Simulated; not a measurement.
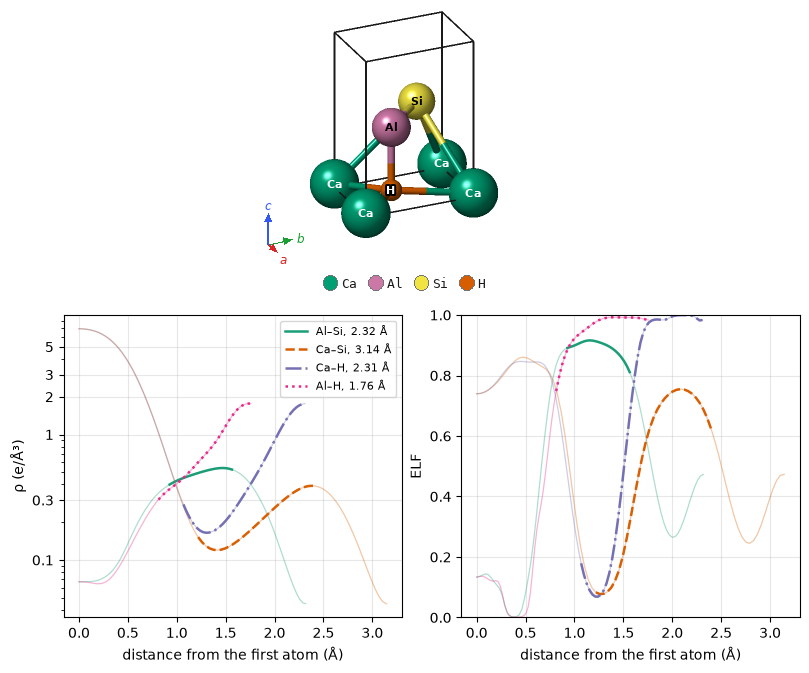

*CaAlSiH. Valence charge density (pseudo) and electron localisation function along straight lines between neighbouring atoms. Thin, pale parts lie inside the atomic spheres. The structure is drawn too.*

Space group P3m1; a structure from a database of computed crystals, not necessarily the ambient phase; changed on purpose from its base cell (mode 4 frozen in at -0.148 Å, equal normal strain along x, y and z -0.0250); not relaxed (largest force 0.6 eV/Å); computed pressure about 7 GPa in this cell.

All numbers below come from DFT LDA, scalar-relativistic, plane waves, PAW.

The density is the valence pseudo-density of a PAW calculation; it isn't the true density close to the nuclei.

The calculation's input:

```
crystal:
  lattice:
    - [3.9873150643, 0.0, 0.0]
    - [-1.9936575322, 3.4531161385, 0.0]
    - [0.0, 0.0, 4.3461384164]
  atoms:
    - { symbol: Ca, position: [1.0, 0.0, 0.0254647984] }
    - { symbol: Al, position: [0.6666666667, 0.3333333333, 0.4715524532] }
    - { symbol: Si, position: [0.3333333333, 0.6666666667, 0.5326500601] }
    - { symbol: H, position: [0.6666666667, 0.3333333333, 0.0670567545] }
basis:
  ecutwfc: 520.0
kpoints:
  mp_grid: { grid: [9, 9, 8] }
hamiltonian:
  xc: lda
scf:
  occupations: { method: gaussian, width: 0.03 }
output:
  forces: true
  stress: true
  eigenvalues: true
  write_density: true
  write_potential: true
  elf: true
  volumetric_format: npy
```

Launched as:

```sh
dft run input.yaml --threads 1 --pin off --max-ram 2048MiB --backend cpu --events-out ev --progress --plain --runs-dir out
```

Below, planes, directions and counts refer to the conventional cell (a = 3.99 Å, b = 3.99 Å, c = 4.35 Å, α = 90.00°, β = 90.00°, γ = 120.00°).

> What can be read from the curves?

Al–Si (2.32 Å): ρ is about 0.48 e/Å³ halfway; the ELF peaks at about 0.90 between the atoms.
Ca–Si (3.14 Å): ρ is about 0.13 e/Å³ halfway, with its minimum of 0.12 e/Å³ about 1.4 Å from Ca; the ELF peaks at about 0.75 in the valence shell of Si, 1.1 Å from its nucleus, and is about 0.35 at the midpoint.
Ca–H (2.31 Å): ρ at the midpoint is about 0.2 e/Å³; the ELF climbs to about 1 towards the hydrogen.
Al–H (1.76 Å): the density is about 0.34 e/Å³ at the midpoint; the ELF climbs to about 1 towards the hydrogen.

Timing: the LDA single point behind this (4 atoms in its input) took 5.2 s of wall time on one thread of Intel Xeon 6975P-C (Granite Rapids), with a peak memory of 0.45 GiB. The host was shared, and the program was a development build.
